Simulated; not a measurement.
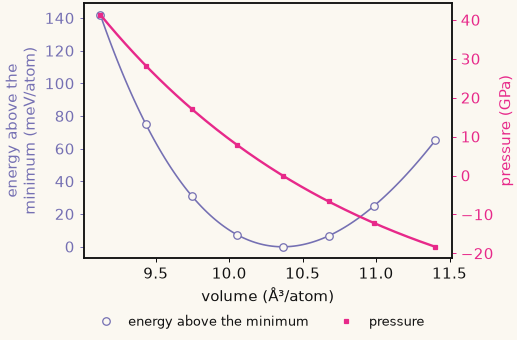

Plotted: energy above the minimum and pressure against volume for SiNi₃, space group Pm-3m (No. 221).

Cell as given: a = 3.461 Å, b = 3.461 Å, c = 3.461 Å, α = 90.00°, β = 90.00°, γ = 90.00°; 4 atoms.

Calculation: third-order Birch-Murnaghan fit to density functional energies at scaled volumes of the given relaxed cell, shape and atoms relaxed at each volume (as far as symmetry leaves them free); energies count from the fitted minimum; plane waves with PAW datasets, Γ-centred k mesh. Level: PBEsol, no spin polarisation.

wave cutoff 420 eV; k mesh 12×12×12; occupations Gaussian; smearing width 0.1 eV.

Q: Give the fitted equation-of-state parameters.

A: A third-order Birch–Murnaghan fit gives V0 = 10.36 Å³/atom, B0 = 240 GPa and B′ = 4.7.

Q: How does the pressure vary with volume?

A: It falls from 41.37 GPa at volume 9.122 Å³/atom to −18.31 GPa at 11.403 Å³/atom, and changes sign near 10.36 Å³/atom.

Q: Is there a gap?

A: No, the levels on the k mesh show a metal at every point.

Caveats: no spin polarisation, a magnetic state may lie lower.

Wall times with 4 atoms in the input, where recorded: PBEsol single point (7 runs), 3.9 to 5 s each; PBEsol cell relaxation, 12 s. They ran on one thread of virtual AMD Turin (Zen 5). Each time covers all that its run computed. The hosts were shared with other jobs. The program was a development build.
